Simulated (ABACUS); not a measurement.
# Eu (Im-3m) in ABACUS: convergence with scf thr

Aim: find how far scf thr must go before the results for Eu settle, at PBEsol. This setting moves, with any that are tied to it; all else stays.

Everything below comes from runs of ABACUS 3.10.1. Logs are shortened: lines on timing, memory, paths and dates and some standing lists are left out, and cuts for length are marked.

## 1. The structure

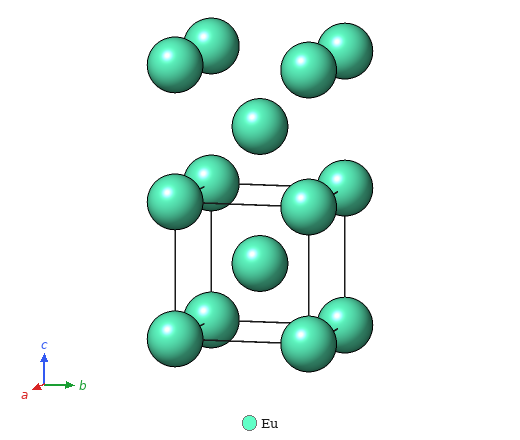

The structure, seen slightly off an axis (europium green).

## 2. With scf thr 0.01

INPUT reads:

```
INPUT_PARAMETERS
suffix              Eu
calculation         scf
basis_type          pw
pseudo_dir          ./
symmetry            1
dft_functional      pbesol
ecutwfc             50
pseudo_rcut         10
nspin               2
nbands              10
ks_solver           dav
smearing_method     gauss
smearing_sigma      0.00734986
scf_thr             0.01
scf_nmax            100
mixing_type         broyden
mixing_beta         0.4
cal_force           1
cal_stress          1
kpar                4
```

STRU reads:

```
ATOMIC_SPECIES
Eu 151.9640 Eu.upf

LATTICE_CONSTANT
1.8897261246

LATTICE_VECTORS
-2.3030000000 2.3030000000 2.3030000000
2.3030000000 -2.3030000000 2.3030000000
2.3030000000 2.3030000000 -2.3030000000

ATOMIC_POSITIONS
Direct

Eu
0.0
1
0.0000000000 0.0000000000 0.0000000000 1 1 1 mag 0
```

KPT reads:

```
K_POINTS
0
Gamma
6 6 6 0 0 0
```

Potentials or basis: PseudoDojo NC SR 0.4.1 PBE standard, lanthanides 3+ (f in core), plane waves.

On the command line:

```bash
> OMP_NUM_THREADS=1 mpirun -np 4 abacus > log
```

Run time: 2.7 s. Hardware: 4 MPI ranks of Intel Xeon Platinum 8259CL at 2.50GHz (Skylake/Cascade Lake), shared host; peak memory 0.28 GiB.

Results:

| Property | Result |
| --- | --- |
| Free energy | -1108.8717 eV |
| Band gap on the k mesh | none (metal or under the smearing width) |
| Net moment | 0.55 μB per cell |
| Absolute moment | 0.55 μB per cell |

## 3. With scf thr 0.001

Changes to INPUT since step 2:

```diff
@@ -14,3 +14,3 @@
 smearing_sigma      0.00734986
-scf_thr             0.01
+scf_thr             0.001
 scf_nmax            100
```

STRU is that of step 2.

KPT is that of step 2.

Potentials or basis: PseudoDojo NC SR 0.4.1 PBE standard, lanthanides 3+ (f in core), plane waves.

On the command line:

```bash
> OMP_NUM_THREADS=1 mpirun -np 4 abacus > log
```

Wall time 3.5 s (4 MPI ranks of Intel Xeon Platinum 8259CL at 2.50GHz (Skylake/Cascade Lake), shared host); peak memory 0.28 GiB.

Results:

* Free energy: -1108.8827 eV
* Band gap on the k mesh: none (metal or under the smearing width)
* Net moment: 0.60 μB per cell
* Absolute moment: 0.60 μB per cell

## 4. With scf thr 0.0001

Changes to INPUT since step 3:

```diff
@@ -14,3 +14,3 @@
 smearing_sigma      0.00734986
-scf_thr             0.001
+scf_thr             0.0001
 scf_nmax            100
```

STRU is that of step 3.

KPT is that of step 3.

On the command line:

```bash
> OMP_NUM_THREADS=1 mpirun -np 4 abacus > log
```

Wall time 3.6 s (4 MPI ranks of Intel Xeon Platinum 8259CL at 2.50GHz (Skylake/Cascade Lake), shared host); peak memory 0.28 GiB.

Results:

```
Free energy            : -1108.8827 eV
Band gap on the k mesh : none (metal or under the smearing width)
Net moment             : 0.60 μB per cell
Absolute moment        : 0.60 μB per cell
```

## 5. With scf thr 1e-05

Changes to INPUT since step 4:

```diff
@@ -14,3 +14,3 @@
 smearing_sigma      0.00734986
-scf_thr             0.0001
+scf_thr             1e-05
 scf_nmax            100
```

STRU is that of step 4.

KPT is that of step 4.

On the command line:

```bash
> OMP_NUM_THREADS=1 mpirun -np 4 abacus > log
```

Wall time 4.8 s (4 MPI ranks of Intel Xeon Platinum 8259CL at 2.50GHz (Skylake/Cascade Lake), shared host); peak memory 0.28 GiB.

What came out:

```yaml
Free_energy: -1108.8829 eV
Band_gap_on_the_k_mesh: none (metal or under the smearing width)
Net_moment: 0.57 μB per cell
Absolute_moment: 0.57 μB per cell
```

## 6. With scf thr 1e-06

Changes to INPUT since step 5:

```diff
@@ -14,3 +14,3 @@
 smearing_sigma      0.00734986
-scf_thr             1e-05
+scf_thr             1e-06
 scf_nmax            100
```

STRU is that of step 5.

KPT is that of step 5.

Potentials or basis: PseudoDojo NC SR 0.4.1 PBE standard, lanthanides 3+ (f in core), plane waves.

On the command line:

```bash
> OMP_NUM_THREADS=1 mpirun -np 4 abacus > log
```

It took 5.3 s on 4 MPI ranks of Intel Xeon Platinum 8259CL at 2.50GHz (Skylake/Cascade Lake), shared host; peak memory 0.32 GiB.

The run converged. Its results:

```yaml
Free_energy: -1108.8829 eV
Band_gap_on_the_k_mesh: none (metal or under the smearing width)
Net_moment: 0.58 μB per cell
Absolute_moment: 0.58 μB per cell
```

## 7. With scf thr 1e-07

Changes to INPUT since step 6:

```diff
@@ -14,3 +14,3 @@
 smearing_sigma      0.00734986
-scf_thr             1e-06
+scf_thr             1e-07
 scf_nmax            100
```

STRU is that of step 6.

KPT is that of step 6.

On the command line:

```bash
> OMP_NUM_THREADS=1 mpirun -np 4 abacus > log
```

Wall time 6.1 s (4 MPI ranks of Intel Xeon Platinum 8259CL at 2.50GHz (Skylake/Cascade Lake), shared host); peak memory 0.32 GiB.

It converged, with:

* Free energy: -1108.8829 eV
* Band gap on the k mesh: none (metal or under the smearing width)
* Net moment: 0.58 μB per cell
* Absolute moment: 0.58 μB per cell

## 8. With scf thr 1e-08

Changes to INPUT since step 7:

```diff
@@ -14,3 +14,3 @@
 smearing_sigma      0.00734986
-scf_thr             1e-07
+scf_thr             1e-08
 scf_nmax            100
```

STRU is that of step 7.

KPT is that of step 7.

On the command line:

```bash
> OMP_NUM_THREADS=1 mpirun -np 4 abacus > log
```

Run time: 6.6 s. Hardware: 4 MPI ranks of Intel Xeon Platinum 8259CL at 2.50GHz (Skylake/Cascade Lake), shared host; peak memory 0.32 GiB.

Results (log left out):

```yaml
Free_energy: -1108.8829 eV
Band_gap_on_the_k_mesh: none (metal or under the smearing width)
Net_moment: 0.58 μB per cell
Absolute_moment: 0.58 μB per cell
```

## 9. With scf thr 1e-10

Changes to INPUT since step 8:

```diff
@@ -14,3 +14,3 @@
 smearing_sigma      0.00734986
-scf_thr             1e-08
+scf_thr             1e-10
 scf_nmax            100
```

STRU is that of step 8.

KPT is that of step 8.

Potentials or basis: PseudoDojo NC SR 0.4.1 PBE standard, lanthanides 3+ (f in core), plane waves.

On the command line:

```bash
> OMP_NUM_THREADS=1 mpirun -np 4 abacus > log
```

running log:

```text
ABACUS v3.10.1

               Atomic-orbital Based Ab-initio Computation at UStc

 ------------------------------------------------------------------------------------

 READING GENERAL INFORMATION
                           global_out_dir = OUT.Eu/
                           global_in_card = INPUT
                               pseudo_dir = ./
                              orbital_dir =
                                    DSIZE = 4
                                    GSIZE = 1

 READING UNITCELL INFORMATION
                                    ntype = 1
                  lattice constant (Bohr) = 1.88973
              lattice constant (Angstrom) = 1

 READING ATOM TYPE 1
                               atom label = Eu
                      L=0, number of zeta = 1
                      L=1, number of zeta = 1
                      L=2, number of zeta = 1
             number of atom for this type = 1
               magnetization of element 1 = 0
          Autoset magnetism for this atom = 1

                        TOTAL ATOM NUMBER = 1
DIRECT COORDINATES
    atom                   x                   y                   z     mag                  vx                  vy                  vz
taud_Eu1            0.0000000000        0.0000000000        0.0000000000  1.0000        0.0000000000        0.0000000000        0.0000000000

                          Volume (Bohr^3) = 329.715
                             Volume (A^3) = 48.8586

 Lattice vectors: (Cartesian coordinate: in unit of a_0)
               -2.303              +2.303              +2.303
               +2.303              -2.303              +2.303
               +2.303              +2.303              -2.303
 Reciprocal vectors: (Cartesian coordinate: in unit of 2 pi/a_0)
                   +0           +0.217108           +0.217108
            +0.217108                  +0           +0.217108
            +0.217108           +0.217108                  +0
 The esolver type has been set to : ksdft_pw
[... 375 lines left out ...]

 charge density convergence is achieved
 final etot is -1108.8829117 eV
 EFERMI = 6.4245513834 eV

 STATE ENERGY(eV) AND OCCUPATIONS    NSPIN == 2
SPIN UP :
 1/4 kpoint (Cartesian) = 0.0000 0.0000 0.0000 (1961 pws)
       1       -37.2493     0.00462963
       2       -15.6185     0.00462963
       3       -15.6185     0.00462963
       4       -15.6185     0.00462963
       5        2.22613     0.00462963
       6        7.39243        0.00000
       7        7.39243        0.00000
       8        7.39243        0.00000
       9        8.91931        0.00000
      10        8.91931        0.00000
[... 25 lines left out ...]
 4/4 kpoint (Cartesian) = 0.10855 0.10855 0.21711 (1966 pws)
       1       -37.2346      0.0277778
       2       -15.8408      0.0277778
       3       -15.6954      0.0277778
       4       -15.6176      0.0277778
       5        4.63429      0.0277778
       6        6.36661      0.0220476
       7        6.76676    1.80676e-08
       8        8.73379        0.00000
       9        9.26910        0.00000
      10        10.4308        0.00000

SPIN DOWN :
 1/4 kpoint (Cartesian) = 0.0000 0.0000 0.0000 (1961 pws)
       1       -37.1487     0.00462963
       2       -15.4790     0.00462963
       3       -15.4790     0.00462963
       4       -15.4790     0.00462963
       5        2.63050     0.00462963
       6        7.73275        0.00000
       7        7.73275        0.00000
       8        7.73275        0.00000
       9        9.11636        0.00000
      10        9.11636        0.00000

 2/4 kpoint (Cartesian) = 0.036185 -0.036185 0.0000 (1974 pws)
       1       -37.1452      0.0555556
       2       -15.5340      0.0555556
       3       -15.4978      0.0555556
       4       -15.4789      0.0555556
       5        3.14938      0.0555556
       6        7.43441        0.00000
       7        7.53194        0.00000
       8        8.23095        0.00000
       9        8.84589        0.00000
      10        9.14183        0.00000

[... levels at 2 further k points ...]

------------------------------------------------------------------------------------------
 TOTAL-FORCE (eV/Angstrom)
------------------------------------------------------------------------------------------
                       Eu1         0.0000000000         0.0000000000         0.0000000000
------------------------------------------------------------------------------------------

----------------------------------------------------------------
 TOTAL-STRESS (KBAR)
----------------------------------------------------------------
       -86.0323502882         0.0000000000         0.0000000000
         0.0000000000       -86.0323502882        -0.0000000000
        -0.0000000000        -0.0000000000       -86.0323502882
----------------------------------------------------------------
 TOTAL-PRESSURE: -86.032350 KBAR

 --------------------------------------------
 !FINAL_ETOT_IS -1108.8829116870315374 eV
 --------------------------------------------
```

stdout:

```text
ABACUS v3.10.1

               Atomic-orbital Based Ab-initio Computation at UStc

 dft_functional readin is: pbesol
 dft_functional in pseudopot file is: PBE
[... 38 lines left out ...]
 DA11     5.78e-01   5.78e-01  -1.10888291e+03  -8.13842917e-09   8.0679e-12   0.56
----------------------------------------------------------------
 TOTAL-STRESS (KBAR)
----------------------------------------------------------------
       -86.0323502882         0.0000000000         0.0000000000
         0.0000000000       -86.0323502882        -0.0000000000
        -0.0000000000        -0.0000000000       -86.0323502882
----------------------------------------------------------------
 TOTAL-PRESSURE: -86.032350 KBAR
```

Run time: 8.2 s. Hardware: 4 MPI ranks of Intel Xeon Platinum 8259CL at 2.50GHz (Skylake/Cascade Lake), shared host; peak memory 0.32 GiB.

Results:

```yaml
Free_energy: -1108.8829 eV
Band_gap_on_the_k_mesh: none (metal or under the smearing width)
Net_moment: 0.58 μB per cell
Absolute_moment: 0.58 μB per cell
```

## 10. Summary

```
scf thr  energy less the tightest run, at zero smearing (meV/atom)  absolute moment (μB)  SCF cycles  CPU time (s)
   0.01                                                      11.07                  0.55           2           9.8
  0.001                                                       0.24                  0.60           4            14
 0.0001                                                       0.24                  0.60           4            14
  1e-05                                                       0.02                  0.57           6            19
  1e-06                                                       0.01                  0.58           7            21
  1e-07                                                       0.01                  0.58           7            24
  1e-08                                                       0.00                  0.58           9            26
  1e-10                                                       0.00                  0.58          11            32
```

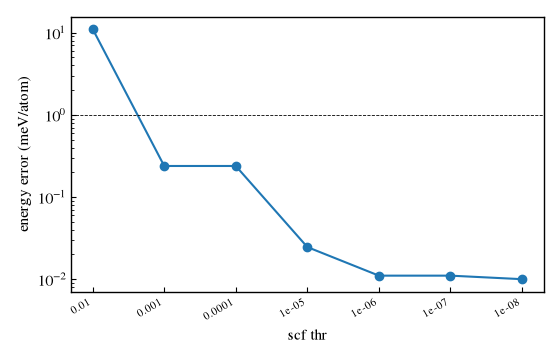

Size of the energy error against the tightest run, which is left out; errors under 0.01 meV/atom are drawn at 0.01, and the dashed line marks 1 meV/atom.

Against the tightest run, the energy stays within 1 meV/atom from 0.001 on; the absolute moment stays within 0.02 μB from 1e-05 on. The tightest run that finished is the yardstick and may itself not be fully converged.

Caveats: all typed moments are zero, and the program then starts from 1 μB on every atom; spin-orbit coupling is left out, which moves the levels of the heavy elements; the 4f electrons are frozen in the core as for a trivalent ion, so they carry no moment and show no levels, and Eu and Yb are often divalent.
